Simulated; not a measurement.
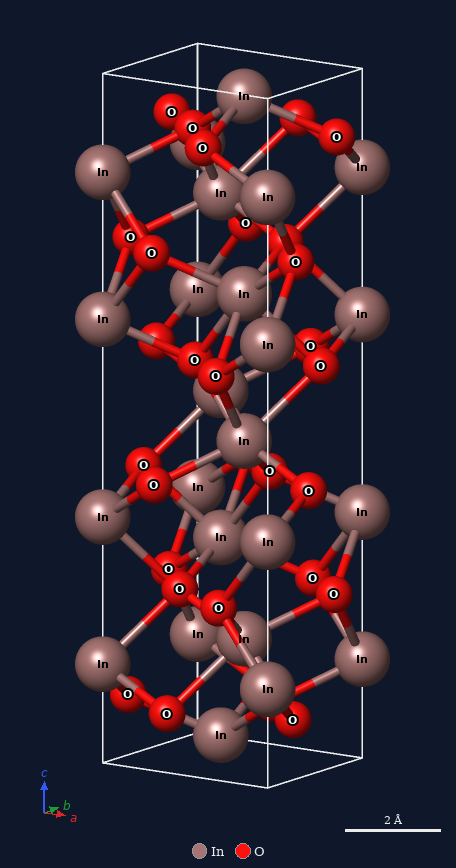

Ball-and-stick model, viewed slightly off an axis. Atoms at the boundary of the conventional unit cell (the box) are drawn once for each face, edge or corner they touch.

In2O3, corundum, space group R-3c (No. 167), a = 5.563 Å, b = 5.563 Å, c = 14.706 Å, α = 90.00°, β = 90.00°, γ = 120.00°. The starting point was a structure listed in the Materials Project. The cell was then strained or its atoms displaced on purpose. It was run through an electronic-structure code as a DFT input.

This one geometry was computed with an electronic-structure code (DFT, plane waves, PAW) at three levels of theory: HSE06, PBE and r2SCAN. It was relaxed with r2SCAN and then strained.

Which level gives the highest pressure at this volume, and what does that say about its equilibrium volume?

Highest: PBE (1.3 GPa), which points to the largest equilibrium volume. Lowest, with the smallest volume: HSE06 (-6.0 GPa). Levels within 0.5 GPa of each other can't be told apart.

How does the band gap change with the level of theory?

PBE: a gap of 1.02 eV, indirect; r2SCAN: a gap of 1.59 eV, indirect; HSE06: a gap of 2.50 eV, indirect.

Collect the results in a table.

| level | cutoff (eV) | k-mesh of the run's cell | gap (eV) | pressure (GPa) |
| --- | --- | --- | --- | --- |
| HSE06 | 420 | 4×4×4 | 2.50 | -6.0 |
| PBE | 420 | 6×6×6 | 1.02 | 1.3 |
| r2SCAN | 500 | 6×6×6 | 1.59 | -5.0 |

Gaps are taken on the k-mesh, the band path or extra points of each run.

Wall time of the runs with 10 atoms in the input: PBE single point, 5.3 s on 2 threads; r2SCAN single point, 11 s on 2 threads; HSE06 single point, 65 s on one NVIDIA H100 GPU, with 2 threads. They ran on 2 threads of AMD EPYC 7R13 (Zen 3), plus one NVIDIA H100 GPU for one of the runs. The times give a sense of scale, and aren't a controlled comparison. The hosts were shared with other jobs. The program was a development build.
